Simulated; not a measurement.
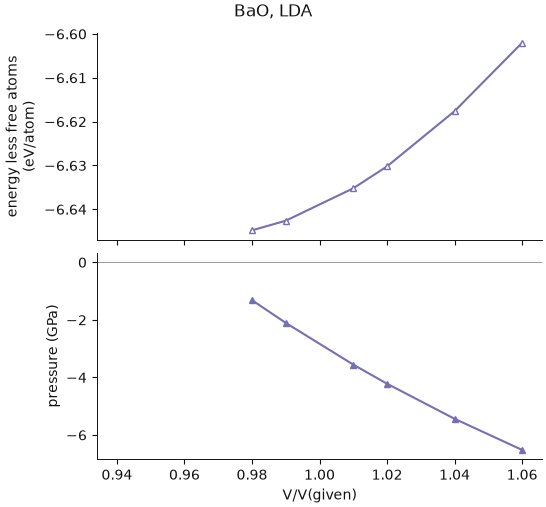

The picture above shows the energy less free atoms and pressure against V/V(given) for BaO, space group Fm-3m (No. 225).

Structure:
```
Ba O
1.0
     0.00000    2.75000    2.75000
     2.75000    0.00000    2.75000
     2.75000    2.75000    0.00000
Ba O
1 1
Cartesian
  0.0000 0.0000 0.0000
  2.7500 2.7500 2.7500
```

Method: periodic Kohn-Sham DFT of a crystal at fixed atoms, scaled to the stated factor times the given cell; pressure positive in compression, energy less spherical unpolarised free atoms. Level: LDA.

- method: all-electron LAPW
- relativity: scalar
- k mesh: 8×8×8
- occupations: Fermi–Dirac
- smearing width: 0.02 eV
- basis error target: 0.5 (meV/atom)
- nucleus: Gaussian

V(given) is 20.80 Å³/atom.

The points at V/V(given) 0.94 and 0.96 are left out of the plot. What values does the calculation give there?

```csv
V/V(given),energy less free atoms (eV/atom),pressure (GPa)
0.94,-6.6425,2.349
0.96,-6.6461,0.411
```

Caveats: no spin-orbit coupling on heavy atoms.

Run times: 8 timed runs behind this (inputs of 2 atoms) needed 6.4 to 7.4 s of wall time each (median 6.6 s), on one thread of Intel Xeon Platinum 8488C (Sapphire Rapids). The hosts were shared, so the times are rough. The program was a development build.
